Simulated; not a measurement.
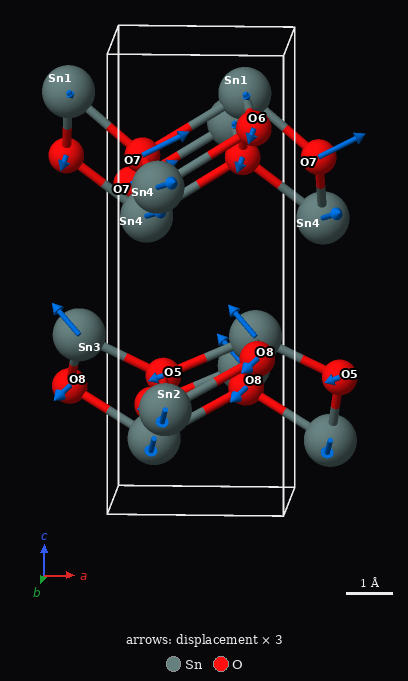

A relaxation of a crystal of SnO (set up in P1). The starting structure is drawn; blue arrows show the displacements (the part carried along by the change of the cell is left out), 3 times their true length.

The picture is a ball-and-stick view of the cell of the calculation, seen from a free direction.

Case: cure: more steps.

Level of theory: DFT PBE, scalar-relativistic, plane waves, PAW.

The input:
```yaml
crystal:
  lattice:
    - [2.736912, -2.737796, 0.0]
    - [2.736912, 2.737796, 0.0]
    - [0.0, 0.0, 10.22196]
  atoms:
    - { symbol: Sn, position: [0.7316744137, 0.2348602752, 0.8693270431] }
    - { symbol: Sn, position: [0.245056596, 0.6776435101, 0.1453523357] }
    - { symbol: Sn, position: [0.7917733682, 0.2299951068, 0.3408605684] }
    - { symbol: Sn, position: [0.2127032315, 0.8282865442, 0.638062206] }
    - { symbol: O, position: [0.2698494043, 0.2385502518, 0.2547051966] }
    - { symbol: O, position: [0.7508340437, 0.7335206139, 0.7620129686] }
    - { symbol: O, position: [0.1512739861, 0.2435360976, 0.733317199] }
    - { symbol: O, position: [0.7728060069, 0.7677431157, 0.2634321203] }
basis:
  ecutwfc: 420
kpoints:
  mp_grid: { grid: [6, 6, 2] }
hamiltonian:
  xc: pbe
scf:
  occupations: { method: gaussian, width: 0.02 }
output:
  forces: true
  stress: true
  eigenvalues: true
relax:
  adjacent_minimum: "off"
  f_tol: 0.005
  max_steps: 100
  cell: { stress_tol: 0.05 }
```

Run as
```bash
dft run input.yaml --threads 2 --pin off --max-ram 5120MiB --backend cpu --events-out ev --progress --plain --runs-dir out
```

> Describe the change and its energy.

After 6 accepted moves (7 points after the start) the energy has fallen by 2.094 eV per cell of the calculation. The largest force component goes from 5.1 to 0.0029 eV/Å. Pressure: 9.59 GPa at the start and −0.01 GPa at the end. At 1 point the geometry stayed and the basis and grid were re-selected for the new cell (energy shift of 2.7 meV per cell of the calculation at most each time). The atom that moves furthest relative to the cell is O7 (0.39 Å roughly along [3 0 1]). Largest moves by element: O 0.39 Å, Sn 0.34 Å. The volume changes by −0.7 %, with a 3.871 → 3.868 Å (−0.1 %), b 3.871 → 3.867 Å (−0.1 %), c 10.222 → 10.170 Å (−0.5 %). Near-neighbour distances that change, for instance: Sn1–O7 2.642 → 2.255 Å, Sn4–O7 1.894 → 2.255 Å, Sn3–O8 1.958 → 2.255 Å, Sn4–O7 (another image) 2.476 → 2.255 Å. Bond angles that change, for instance: Sn3–O8–Sn3 135.2° → 118.1°, O8–Sn3–O8 135.2° → 118.1°, Sn2–O8–Sn3 91.1° → 105.3°. The space group (tolerance 0.01 Å) goes from P1 (No. 1) to P4/nmm (No. 129). Cost: 3.7 min on 2 threads of Intel(R) Xeon(R) Processor @ 2.50GHz (Skylake/Cascade Lake), with other jobs on the host, peak memory 0.55 GiB.

Limits of the set-up: without a dispersion correction the spacing of layers or molecules that only dispersion holds together is unreliable.
